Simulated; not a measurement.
**What a change does: single-point calculation on Al$_{2}$O$_{3}$**

System: Al$_{2}$O$_{3}$ (5 atoms in the cell).
Method of run 1: DFT PBE, scalar-relativistic, plane waves, PAW, no spin polarisation.

The structure derives from a Materials Project entry. Text and figures count atoms from 1; the logs count them from 0 in places.

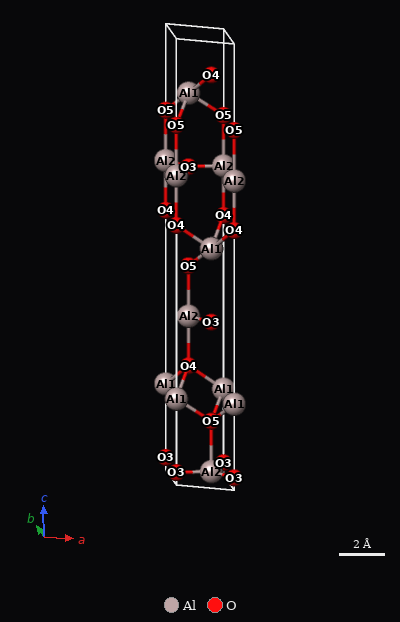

Figure 1. The structure as given in the input (ball-and-stick view of the cell 3 times as large as that of the calculation, set on its symmetry axes, seen slightly off an axis; atoms are numbered from 1 in the order of the input). Near neighbours in the crystal (not all of them lie inside the picture): Al has 6 O at 1.93 to 1.96 Å; Al has 5 O at 1.59 to 2.33 Å; O has 3 Al at 1.59 Å; O has 4 Al at 1.93 to 2.33 Å.

Input file, run 1:
```yaml
crystal:
  lattice:
    - [1.3751631253, 0.7939508006, 6.8689543705]
    - [-1.3751631253, 0.7939508006, 6.8689543705]
    - [0.0, -1.5879016011, 6.8689543705]
  atoms:
    - { symbol: Al, position: [0.80706128, 0.80706128, 0.80706128] }
    - { symbol: Al, position: [0.30673961, 0.30673961, 0.30673961] }
    - { symbol: O, position: [0.97182741, 0.97182741, 0.97182741] }
    - { symbol: O, position: [0.41787587, 0.41787587, 0.41787587] }
    - { symbol: O, position: [0.19349481, 0.19349481, 0.19349481] }
basis:
  ecutwfc: 420
kpoints:
  mp_grid: { grid: [12, 12, 12] }
hamiltonian:
  xc: pbe
scf:
  occupations: { method: gaussian, width: 0.05 }
output:
  forces: true
  stress: true
  eigenvalues: true
```

Command:
```bash
dft run input.yaml --threads 1 --pin off --max-ram 2560MiB --backend cpu --events-out ev --progress --plain --runs-dir out
```

Hardware: 1 thread of Intel Xeon @ 2.50GHz (Skylake/Cascade Lake), 189 GiB of memory available, shared host.

Output, shortened to warnings, some set-up lines, iterations and results (run 1):
```
Basis set: ecut = 420 eV, 881 PW (Γ), FFT grids on a1−a3, a2−a3, a3, exchange–correlation on 40×40×96 points (8 copies of the dense FFT grid, shifted against one another)
Symmetry: 6 space group operations
k-points: 189 of 1728 (time reversal used)
Initial density: superposition of atomic densities (neutral atoms: chi_scale 0, normalization atom), corrected by the library's trained network
[...]
SCF iter   1: F=—  HF=-2781.605584 eV  |F-HF|=—  |Δ(HF+E_count)|=         —  Δρ=4.08e-3  dr2=1.77e-2  ethr=1.77e-3  ⟨swp⟩=6.0  Hψ=19162  notcnv=0
SCF iter   2: F=—  HF=-2781.602742 eV  |F-HF|=—  |Δ(HF+E_count)|=   2.84e-3  Δρ=1.93e-3  dr2=2.40e-3  ethr=7.39e-5  ⟨swp⟩=2.0  Hψ=5465  notcnv=0  defer=109
SCF iter   3: F=—  HF=-2781.602688 eV  |F-HF|=—  |Δ(HF+E_count)|=   5.40e-5  Δρ=6.00e-4  dr2=1.41e-4  ethr=1.00e-5  ⟨swp⟩=2.1  Hψ=4972  notcnv=0
SCF iter   4: F=—  HF=-2781.602713 eV  |F-HF|=—  |Δ(HF+E_count)|=   2.43e-5  Δρ=1.42e-4  dr2=8.48e-6  ethr=5.89e-7  ⟨swp⟩=2.0  Hψ=4731  notcnv=0
SCF iter   5: F=—  HF=-2781.602875 eV  |F-HF|=—  |Δ(HF+E_count)|=   1.62e-4  Δρ=3.45e-5  dr2=3.42e-7  ethr=3.53e-8  ⟨swp⟩=2.0  Hψ=4725  notcnv=0
SCF iter   6: F=-2781.602875 eV  HF=-2781.602875 eV  |F-HF|=1.28e-9  |Δ(HF+E_count)|=   7.37e-8  Δρ=8.92e-6  dr2=1.89e-8  ethr=4.17e-10  ⟨swp⟩=5.2  Hψ=13991  notcnv=0
SCF 1 converged in 6 iterations: F = -2781.602875 eV  dr2 = 1.89e-8
SCF converged after 6 iterations
Free energy (F): -2781.602875 eV
Harris-Foulkes:  -2781.602875 eV  (|F-HF|=1.28e-9)
Internal energy: -2781.602875 eV  (E = F + TS)
E sigma→0 (E₀):  -2781.602875 eV
Fermi energy:    9.989195 eV
--- Per-component energies (eV) ---
  E_band       = 9.929770
  E_kinetic    = 595.044079
  E_local      = -1049.941418  (includes V_loc(G=0)·N_el)
  E_nonlocal   = 165.499312
  E_hartree    = 383.203772
  E_xc         = -307.010260
  E_vxc        = -348.527495  (∫ρ·V_xc dr)
  E_paw        = -1412.760516  (= ΣΔE_a)
  E_vpaw       = -118.556917  (= ΣTr[D̂ρ^β])
  E_aug_tail   = 0.007542  (compensation charges beyond the density's cutoff)
  E_ewald      = -1155.645386
  E_smearing   = -0.000000  (= −TS)
  E_closure    = 0.000000  (closes the sum)
  Σ components = -2781.602875   (vs F -2781.602875, Δ=0.00e0)
--- Forces (eV/Å), atoms counted from 1 ---
  atom   1  Al     0.00000000    -0.00000000    -0.52828851
  atom   2  Al     0.00000000     0.00000000     0.63723610
  atom   3  O     -0.00000000    -0.00000000    -0.24545616
  atom   4  O      0.00000000     0.00000000     0.61612988
  atom   5  O      0.00000000    -0.00000000    -0.47960855
  max |Σ_I F_I| component: 1.28e-5 eV/Å
--- Stress (GPa, compression-positive) ---
       68.785274       0.000000       0.000000
        0.000000      68.785274      -0.000000
        0.000000      -0.000000     -47.760822
  P = ⅓ Tr σ = 29.9366 GPa (299.366 kbar)
```

For run 2 the input was changed thus:
```diff
-basis:
-  ecutwfc: 420
-  xc: pbe
+  xc: pbesol
```

What does this change do to the results?

The total energies belong to different methods, so their difference says nothing on which is more stable or more accurate. The gap on the mesh goes from 2.94 to 2.84 eV. The pressure goes from 29.94 to 24.68 GPa. The largest force goes from 0.637 to 0.677 eV/Å. The functional changes from PBE to PBEsol. The number of SCF iterations is the same.

Output, shortened to warnings, some set-up lines, iterations and results (run 2):
```
Basis set: ecut = 420 eV, 881 PW (Γ), FFT grids on a1−a3, a2−a3, a3, exchange–correlation on 40×40×96 points (8 copies of the dense FFT grid, shifted against one another)
Symmetry: 6 space group operations
k-points: 189 of 1728 (time reversal used)
Initial density: superposition of atomic densities (neutral atoms: chi_scale 0, normalization atom), corrected by the library's trained network
[...]
SCF iter   1: F=—  HF=-2736.210377 eV  |F-HF|=—  |Δ(HF+E_count)|=         —  Δρ=1.53e-2  dr2=8.71e-2  ethr=1.77e-3  ⟨swp⟩=6.0  Hψ=19213  notcnv=0
SCF iter   2: F=—  HF=-2736.185279 eV  |F-HF|=—  |Δ(HF+E_count)|=   2.51e-2  Δρ=2.52e-3  dr2=3.75e-3  ethr=3.63e-4  ⟨swp⟩=3.0  Hψ=7644  notcnv=0  defer=189
SCF iter   3: F=—  HF=-2736.184500 eV  |F-HF|=—  |Δ(HF+E_count)|=   7.79e-4  Δρ=9.97e-4  dr2=4.40e-4  ethr=1.56e-5  ⟨swp⟩=2.4  Hψ=4492  notcnv=0
SCF iter   4: F=—  HF=-2736.184437 eV  |F-HF|=—  |Δ(HF+E_count)|=   6.31e-5  Δρ=1.78e-4  dr2=9.25e-6  ethr=1.83e-6  ⟨swp⟩=2.6  Hψ=5360  notcnv=0
SCF iter   5: F=—  HF=-2736.184518 eV  |F-HF|=—  |Δ(HF+E_count)|=   8.10e-5  Δρ=4.28e-5  dr2=6.76e-7  ethr=3.85e-8  ⟨swp⟩=2.0  Hψ=5192  notcnv=0
SCF iter   6: F=-2736.184518 eV  HF=-2736.184518 eV  |F-HF|=1.07e-8  |Δ(HF+E_count)|=   1.55e-7  Δρ=1.03e-5  dr2=3.18e-8  ethr=4.17e-10  ⟨swp⟩=6.5  Hψ=14526  notcnv=0
SCF 1 converged in 6 iterations: F = -2736.184518 eV  dr2 = 3.18e-8
SCF converged after 6 iterations
Free energy (F): -2736.184518 eV
Harris-Foulkes:  -2736.184518 eV  (|F-HF|=1.07e-8)
Internal energy: -2736.184518 eV  (E = F + TS)
E sigma→0 (E₀):  -2736.184518 eV
Fermi energy:    9.812821 eV
--- Per-component energies (eV) ---
  E_band       = 7.153844
  E_kinetic    = 592.462341
  E_local      = -1045.634137  (includes V_loc(G=0)·N_el)
  E_nonlocal   = 166.696885
  E_hartree    = 379.075199
  E_xc         = -303.035289
  E_vxc        = -346.142797  (∫ρ·V_xc dr)
  E_paw        = -1370.255788  (= ΣΔE_a)
  E_vpaw       = -118.387361  (= ΣTr[D̂ρ^β])
  E_aug_tail   = 0.007515  (compensation charges beyond the density's cutoff)
  E_ewald      = -1155.645386
  E_core_change = 0.144142  (= ΣΔE_core)
  E_smearing   = -0.000000  (= −TS)
  E_closure    = -0.000000  (closes the sum)
  Σ components = -2736.184518   (vs F -2736.184518, Δ=0.00e0)
--- Forces (eV/Å), atoms counted from 1 ---
  atom   1  Al     0.00000000    -0.00000000    -0.52458179
  atom   2  Al     0.00000000     0.00000000     0.62884769
  atom   3  O      0.00000000    -0.00000000    -0.24312537
  atom   4  O      0.00000000     0.00000000     0.67676597
  atom   5  O      0.00000000    -0.00000000    -0.53790606
  max |Σ_I F_I| component: 4.38e-7 eV/Å
--- Stress (GPa, compression-positive) ---
       63.107791       0.000000       0.000000
        0.000000      63.107791      -0.000000
        0.000000      -0.000000     -52.182819
  P = ⅓ Tr σ = 24.6776 GPa (246.776 kbar)
```

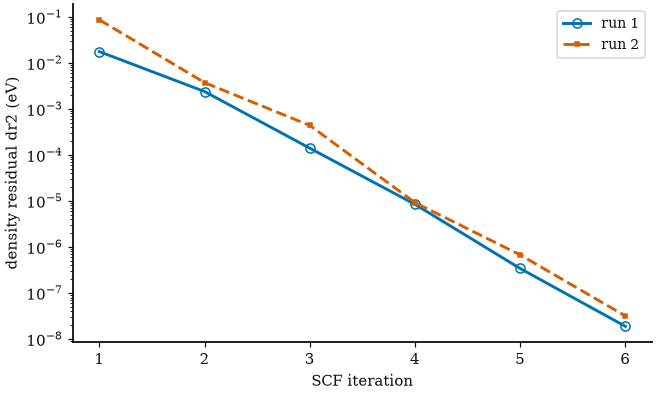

Figure 2. Convergence of the two runs: density residual dr2 against the SCF iteration. Run 1 takes 6 iterations in all, and run 2 takes 6.

The two runs side by side:

```tsv
quantity	run 1	run 2
outcome	converged	converged
free energy per atom (eV)	−556.3206	−547.2369
gap on the mesh (eV)	2.94	2.84
pressure (GPa)	29.94	24.68
largest force (eV/Å)	0.637	0.677
SCF iterations	6	6
irreducible k-points	189	189
plane waves at Γ	881	881
wall time (shared host)	23 s	26 s
```
